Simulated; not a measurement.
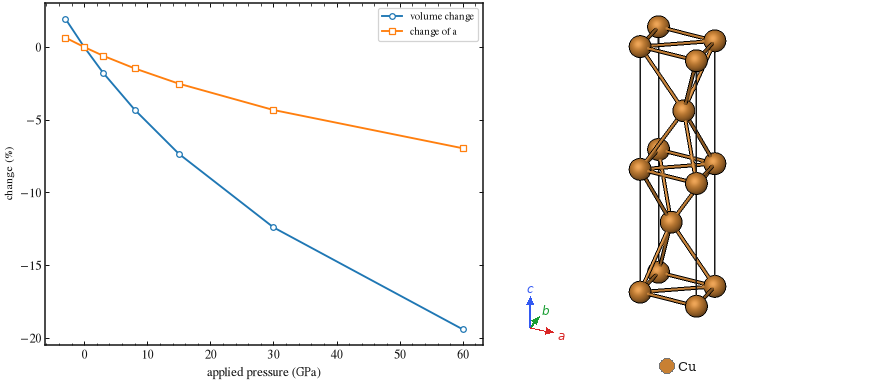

Plotted: volume change and change of a against applied pressure for Cu, space group P6_3/mmc (No. 194). The conventional cell is drawn beside the plot.

Cell as given: a = 2.529 Å, b = 2.529 Å, c = 8.264 Å, α = 90.00°, β = 90.00°, γ = 120.00°; 4 atoms.

Calculation: volume, enthalpy and cell of a crystal along a series of hydrostatic pressures at zero temperature, keeping its symmetry; changes are against the given cell; the k mesh follows the cell and the gap; plane waves with PAW datasets, Γ-centred k mesh. Level: r2SCAN, no spin polarisation.

| setting | value |
| --- | --- |
| wave cutoff | 500 eV |
| occupations | Gaussian |
| k mesh at zero pressure | 18×18×6 |
| smearing width at zero pressure | 0.1 eV |

The change of b equals the change of a.

### How does the volume change vary with applied pressure?

It falls from 1.96 % at applied pressure −3 GPa to −19.41 % at 60 GPa.

### How does the change of a vary with applied pressure?

It falls from 0.65 % at applied pressure −3 GPa to −6.96 % at 60 GPa.

### Is there a gap?

No, the levels on the k mesh show a metal at every point.

Limits of the calculation: far from the equilibrium volume.

Run times: 7 timed runs behind this (inputs of 4 atoms) needed 50 s to 3.5 min of wall time each (median 2.5 min), on one thread of AMD EPYC 9R45 (Zen 5) or Arm Neoverse V1. For example: r2SCAN cell relaxation, 50 s. The hosts were shared with other jobs. The program was a development build.
